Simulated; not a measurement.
System: C, space group P6_3/mmc (No. 194).

Structure:
```cif
data_structure
_symmetry_space_group_name_H-M 'P 1'
_symmetry_Int_Tables_number 1
_cell_length_a 2.5116
_cell_length_b 2.5116
_cell_length_c 4.1804
_cell_angle_alpha 90.000
_cell_angle_beta 90.000
_cell_angle_gamma 120.000
_cell_volume 22.84
loop_
_atom_site_label
_atom_site_type_symbol
_atom_site_fract_x
_atom_site_fract_y
_atom_site_fract_z
_atom_site_occupancy
C1 C 0.33333 0.66667 0.06273 1
C2 C 0.66667 0.33333 0.56273 1
C3 C 0.33333 0.66667 0.43727 1
C4 C 0.66667 0.33333 0.93727 1
```

Input of one of the runs behind the figure:
```
crystal:
  lattice:
    - [2.5221, 0.0, 0.0]
    - [-1.26105, 2.1842026709, 0.0]
    - [0.0, 0.0, 4.1186]
  atoms:
    - { symbol: C, position: [0.3333333333, 0.6666666667, 0.0625] }
    - { symbol: C, position: [0.6666666667, 0.3333333333, 0.5625] }
    - { symbol: C, position: [0.3333333333, 0.6666666667, 0.4375] }
    - { symbol: C, position: [0.6666666667, 0.3333333333, 0.9375] }
basis:
  ecutwfc: 420
kpoints:
  mp_grid: { grid: [12, 12, 6] }
hamiltonian:
  xc: pbe
scf:
  occupations: { method: gaussian, width: 0.02 }
output:
  forces: true
  stress: true
  eigenvalues: true
  write_density: true
  write_potential: true
  elf: true
  volumetric_format: npy
relax:
  adjacent_minimum: "off"
  f_tol: 0.005
  max_steps: 80
  cell: { stress_tol: 0.05 }
```

Launched with:
```bash
dft run input.yaml --threads 1 --pin off --max-ram 2560MiB --backend cpu --events-out ev --progress --plain --runs-dir out
```

Computed with an electronic-structure code: third-order Birch-Murnaghan fit to density functional energies at scaled volumes of the given relaxed cell, shape and atoms relaxed at each volume (as far as symmetry leaves them free); energies count from the fitted minimum; plane waves with PAW datasets, Γ-centred k mesh. Level: PBE, no spin polarisation.

wave cutoff 420 eV; k mesh 12×12×6; occupations Gaussian; smearing width 0.02 eV.

Describe the result: the energy above the minimum, pressure and gap on the k mesh against volume. The volume takes the values 5.367, 5.538, 5.709, 5.880, 6.052 Å³/atom.

A third-order Birch–Murnaghan fit gives V0 = 5.71 Å³/atom, B0 = 433 GPa and B′ = 3.7. The energy above the minimum is 30.6 meV/atom at volume 5.367 Å³/atom and 25.3 meV/atom at 6.052 Å³/atom; the lowest computed point is at volume 5.709 Å³/atom (0.0 meV/atom), and no other minimum shows among the points. The pressure falls from 30.05 GPa at volume 5.367 Å³/atom to −22.65 GPa at 6.052 Å³/atom, and changes sign near 5.71 Å³/atom. The gap on the k mesh stays open and runs from 3.096 eV at volume 5.367 Å³/atom to 3.578 eV at 6.052 Å³/atom.

| volume (Å³/atom) | energy above the minimum (meV/atom) | pressure (GPa) | gap on the k mesh (eV) |
| --- | --- | --- | --- |
| 5.367 | 30.6 | 30.05 | 3.096 |
| 5.538 | 7.3 | 13.96 | 3.233 |
| 5.709 | 0.0 | 0.00 | 3.354 |
| 5.880 | 6.6 | −12.12 | 3.475 |
| 6.052 | 25.3 | −22.65 | 3.578 |

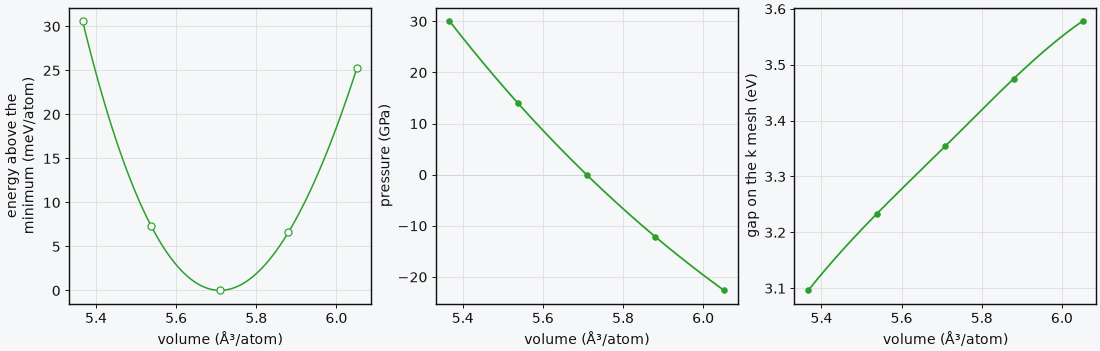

Wall time of the runs with 4 atoms in the input, where recorded: PBE fixed-volume relaxation (4 runs), 4 to 5 s each on one thread of Arm Neoverse V2; PBE cell relaxation, 4.9 s on one thread of AMD EPYC 9R14 (Zen 4). This isn't a like-for-like benchmark. The hosts were shared with other jobs. The program was a development build.
